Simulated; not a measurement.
# What a change does: single-point calculation on ZnS

System: ZnS (P2₁, 4 atoms in the cell).
Method of run A: DFT PBEsol, scalar-relativistic, plane waves, PAW, no spin polarisation.

The structure derives from an entry of the Crystallography Open Database. Text and figures count atoms from 1; the logs count them from 0 in places.

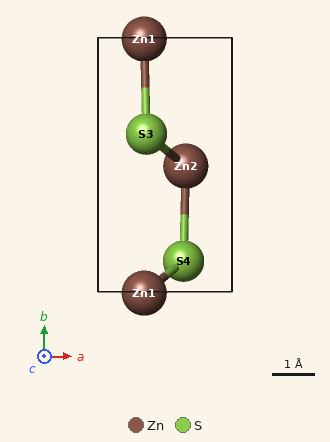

Fig. 1: The structure as given in the input (ball-and-stick view of the cell of the calculation, set on other vectors, along the c axis; atoms are numbered from 1 in the order of the input).

The input, run A:
```yaml
crystal:
  lattice:
    - [3.6869103465, 0.0, 0.0]
    - [-1.8434551732, 3.1929580215, 0.0]
    - [0.0, 0.0, 6.0534967868]
  atoms:
    - { symbol: Zn, position: [0.3217290192, 0.6666666667, 0.0054424479] }
    - { symbol: Zn, position: [0.6782709808, 0.3333333333, 0.5054424479] }
    - { symbol: S, position: [0.3050372832, 0.6666666667, 0.3795575521] }
    - { symbol: S, position: [0.6949627168, 0.3333333333, 0.8795575521] }
basis:
  ecutwfc: 520.0
kpoints:
  mp_grid: { grid: [9, 9, 6] }
hamiltonian:
  xc: pbesol
  pseudopotentials: { kind: paw }
scf:
  occupations: { method: gaussian, width: 0.05 }
output:
  forces: true
  stress: true
  eigenvalues: true
```

Command:
```bash
dft run input.yaml --threads 1 --pin off --max-ram 2048MiB --backend cpu --events-out ev --progress --plain --runs-dir out
```

Hardware: 1 thread of Arm Neoverse N1, 98 GiB of memory available, shared host.

Output, shortened to warnings, some set-up lines, iterations and results (run A):
```
Basis set: ecut = 520 eV, 1919 PW (Γ), exchange–correlation on 60×60×96 points (8 copies of the dense FFT grid, shifted against one another)
Symmetry: 2 space group operations
k-points: 164 of 486 (time reversal used)
Initial density: superposition of atomic densities (neutral atoms: chi_scale 0, normalization atom), corrected by the library's trained network
[...]
SCF iter   1: F=—  HF=-8334.578270 eV  |F-HF|=—  |Δ(HF+E_count)|=         —  Δρ=5.51e-3  dr2=2.24e-2  ethr=1.77e-3  ⟨swp⟩=6.2  Hψ=17967  notcnv=0
SCF iter   2: F=—  HF=-8334.571786 eV  |F-HF|=—  |Δ(HF+E_count)|=   6.48e-3  Δρ=2.10e-3  dr2=5.15e-3  ethr=6.22e-5  ⟨swp⟩=2.0  Hψ=8183  notcnv=0
SCF iter   3: F=—  HF=-8334.570698 eV  |F-HF|=—  |Δ(HF+E_count)|=   1.09e-3  Δρ=1.50e-3  dr2=1.22e-3  ethr=1.43e-5  ⟨swp⟩=2.0  Hψ=6812  notcnv=0
SCF iter   4: F=—  HF=-8334.570286 eV  |F-HF|=—  |Δ(HF+E_count)|=   4.13e-4  Δρ=3.78e-4  dr2=9.01e-5  ethr=3.39e-6  ⟨swp⟩=2.0  Hψ=6212  notcnv=0
SCF iter   5: F=—  HF=-8334.570316 eV  |F-HF|=—  |Δ(HF+E_count)|=   3.09e-5  Δρ=8.22e-5  dr2=7.14e-6  ethr=2.50e-7  ⟨swp⟩=2.9  Hψ=6583  notcnv=0
SCF iter   6: F=—  HF=-8334.570319 eV  |F-HF|=—  |Δ(HF+E_count)|=   2.35e-6  Δρ=3.65e-5  dr2=7.55e-7  ethr=1.98e-8  ⟨swp⟩=2.0  Hψ=6560  notcnv=0
SCF iter   7: F=-8334.570319 eV  HF=-8334.570319 eV  |F-HF|=3.89e-8  |Δ(HF+E_count)|=   6.21e-7  Δρ=5.67e-6  dr2=3.14e-8  ethr=2.78e-10  ⟨swp⟩=6.0  Hψ=17275  notcnv=0
SCF 1 converged in 7 iterations: F = -8334.570319 eV  dr2 = 3.14e-8
SCF converged after 7 iterations
Free energy (F): -8334.570319 eV
Harris-Foulkes:  -8334.570319 eV  (|F-HF|=3.89e-8)
Internal energy: -8334.570319 eV  (E = F + TS)
E sigma→0 (E₀):  -8334.570319 eV
Fermi energy:    8.363385 eV
--- Per-component energies (eV) ---
  E_band       = 40.711677
  E_kinetic    = 482.102329
  E_local      = -3961.012959  (includes V_loc(G=0)·N_el)
  E_nonlocal   = 1287.066691
  E_hartree    = 1657.901913
  E_xc         = -467.010690
  E_vxc        = -284.227904  (∫ρ·V_xc dr)
  E_paw        = -4748.462628  (= ΣΔE_a)
  E_vpaw       = -799.024416  (= ΣTr[D̂ρ^β])
  E_aug_tail   = 0.000044  (compensation charges beyond the density's cutoff)
  E_ewald      = -2586.873627
  E_core_change = 1.718608  (= ΣΔE_core)
  E_smearing   = -0.000000  (= −TS)
  E_closure    = 0.000000  (closes the sum)
  Σ components = -8334.570319   (vs F -8334.570319, Δ=0.00e0)
--- Forces (eV/Å), atoms counted from 1 ---
  atom   1  Zn     1.19648898     0.29742875     0.20490671
  atom   2  Zn    -1.19648898    -0.29742875     0.20490671
  atom   3  S      1.35223256     0.31538130    -0.20490065
  atom   4  S     -1.35223256    -0.31538130    -0.20490065
  max |Σ_I F_I| component: 1.21e-5 eV/Å
--- Stress (GPa, compression-positive) ---
        9.110872       5.944369       0.000000
        5.944370       7.861649       0.000000
        0.000000       0.000000       7.766839
  P = ⅓ Tr σ = 8.2465 GPa (82.465 kbar)
```

For run B the input was changed thus:
```diff
-    - [3.6869103465, 0.0, 0.0]
-    - [-1.8434551732, 3.1929580215, 0.0]
-    - [0.0, 0.0, 6.0534967868]
+    - [3.8287145906, 0.0, 0.0]
+    - [-1.9143572953, 3.3157640993, 0.0]
+    - [0.0, 0.0, 6.2863235863]
```

What does this change do to the results?

With the same functional and potentials, run B lies 36.1 meV per atom lower. The gap on the mesh goes from 2.49 to 1.96 eV. The pressure goes from 8.25 to −1.83 GPa. The largest force goes from 1.404 to 0.991 eV/Å. The volume per atom goes from 17.82 to 19.95 Å³. The number of SCF iterations is the same. The plane waves at Γ go from 1919 to 2129.

Output, shortened to warnings, some set-up lines, iterations and results (run B):
```
Basis set: ecut = 520 eV, 2129 PW (Γ), exchange–correlation on 60×60×96 points (8 copies of the dense FFT grid, shifted against one another)
Symmetry: 2 space group operations
k-points: 164 of 486 (time reversal used)
Initial density: superposition of atomic densities (neutral atoms: chi_scale 0, normalization atom), corrected by the library's trained network
[...]
SCF iter   1: F=—  HF=-8334.723267 eV  |F-HF|=—  |Δ(HF+E_count)|=         —  Δρ=5.14e-3  dr2=2.63e-2  ethr=1.77e-3  ⟨swp⟩=6.1  Hψ=17499  notcnv=0
SCF iter   2: F=—  HF=-8334.716182 eV  |F-HF|=—  |Δ(HF+E_count)|=   7.08e-3  Δρ=1.99e-3  dr2=5.69e-3  ethr=7.31e-5  ⟨swp⟩=2.2  Hψ=8060  notcnv=0
SCF iter   3: F=—  HF=-8334.715141 eV  |F-HF|=—  |Δ(HF+E_count)|=   1.04e-3  Δρ=1.43e-3  dr2=1.17e-3  ethr=1.58e-5  ⟨swp⟩=2.0  Hψ=6860  notcnv=0
SCF iter   4: F=—  HF=-8334.714689 eV  |F-HF|=—  |Δ(HF+E_count)|=   4.52e-4  Δρ=4.07e-4  dr2=1.33e-4  ethr=3.24e-6  ⟨swp⟩=2.0  Hψ=5882  notcnv=0
SCF iter   5: F=—  HF=-8334.714757 eV  |F-HF|=—  |Δ(HF+E_count)|=   6.86e-5  Δρ=8.43e-5  dr2=8.14e-6  ethr=3.69e-7  ⟨swp⟩=3.0  Hψ=6683  notcnv=0
SCF iter   6: F=—  HF=-8334.714761 eV  |F-HF|=—  |Δ(HF+E_count)|=   4.16e-6  Δρ=3.53e-5  dr2=9.61e-7  ethr=2.26e-8  ⟨swp⟩=2.0  Hψ=6560  notcnv=0
SCF iter   7: F=-8334.714763 eV  HF=-8334.714763 eV  |F-HF|=5.69e-8  |Δ(HF+E_count)|=   1.33e-6  Δρ=6.01e-6  dr2=3.75e-8  ethr=2.78e-10  ⟨swp⟩=3.3  Hψ=16590  notcnv=0
SCF 1 converged in 7 iterations: F = -8334.714763 eV  dr2 = 3.75e-8
SCF converged after 7 iterations
Free energy (F): -8334.714763 eV
Harris-Foulkes:  -8334.714763 eV  (|F-HF|=5.69e-8)
Internal energy: -8334.714763 eV  (E = F + TS)
E sigma→0 (E₀):  -8334.714763 eV
Fermi energy:    6.572540 eV
--- Per-component energies (eV) ---
  E_band       = 0.562795
  E_kinetic    = 475.594608
  E_local      = -4110.461593  (includes V_loc(G=0)·N_el)
  E_nonlocal   = 1289.075441
  E_hartree    = 1714.992803
  E_xc         = -463.243370
  E_vxc        = -279.329304  (∫ρ·V_xc dr)
  E_paw        = -4751.327802  (= ΣΔE_a)
  E_vpaw       = -804.304365  (= ΣTr[D̂ρ^β])
  E_aug_tail   = 0.000034  (compensation charges beyond the density's cutoff)
  E_ewald      = -2491.063493
  E_core_change = 1.718608  (= ΣΔE_core)
  E_smearing   = -0.000000  (= −TS)
  E_closure    = -0.000000  (closes the sum)
  Σ components = -8334.714763   (vs F -8334.714763, Δ=0.00e0)
--- Forces (eV/Å), atoms counted from 1 ---
  atom   1  Zn     0.77863100     0.21435605     0.12730214
  atom   2  Zn    -0.77863100    -0.21435605     0.12730214
  atom   3  S      0.95453946     0.23248549    -0.12729216
  atom   4  S     -0.95453946    -0.23248549    -0.12729216
  max |Σ_I F_I| component: 2.00e-5 eV/Å
--- Stress (GPa, compression-positive) ---
       -1.087886       3.157344       0.000000
        3.157344      -2.082539       0.000000
        0.000000       0.000000      -2.309623
  P = ⅓ Tr σ = -1.8267 GPa (-18.267 kbar)
```

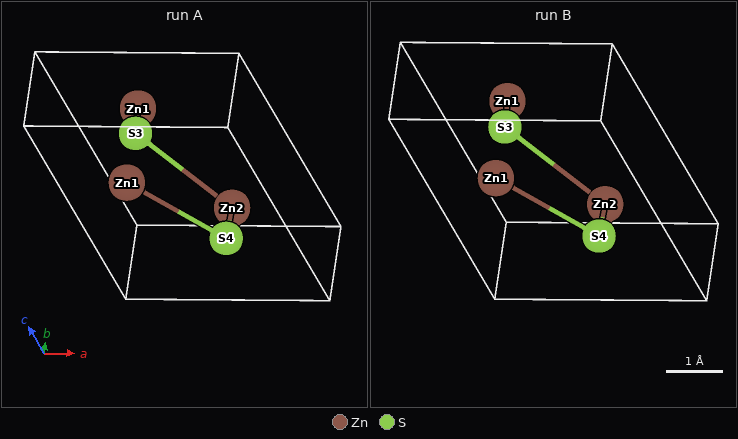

Fig. 2: The two input geometries at one scale (ball-and-stick view of the cell of the calculation, set on other vectors, seen at an oblique angle). The atoms keep their places relative to the cell (all moves are under 0.005 Å). The volume changes by +12.0 %, with a = c 3.687 → 3.829 Å (+3.8 %), b 6.053 → 6.286 Å (+3.8 %). Among the contacts that change: Zn1–S4 2.382 → 2.474 Å, Zn1–S3 2.266 → 2.353 Å.

The two runs side by side:

```csv
quantity,run A,run B
outcome,converged,converged
free energy per atom (eV),−2083.6426,−2083.6787
gap on the mesh (eV),2.49,1.96
pressure (GPa),8.25,−1.83
volume per atom (Å³),17.82,19.95
largest force (eV/Å),1.404,0.991
SCF iterations,7,7
irreducible k-points,164,164
plane waves at Γ,1919,2129
wall time (shared host),54 s,64 s
```

For run A: The cell is under a pressure of 8.2 GPa at this level, so it is not at its volume of zero pressure.
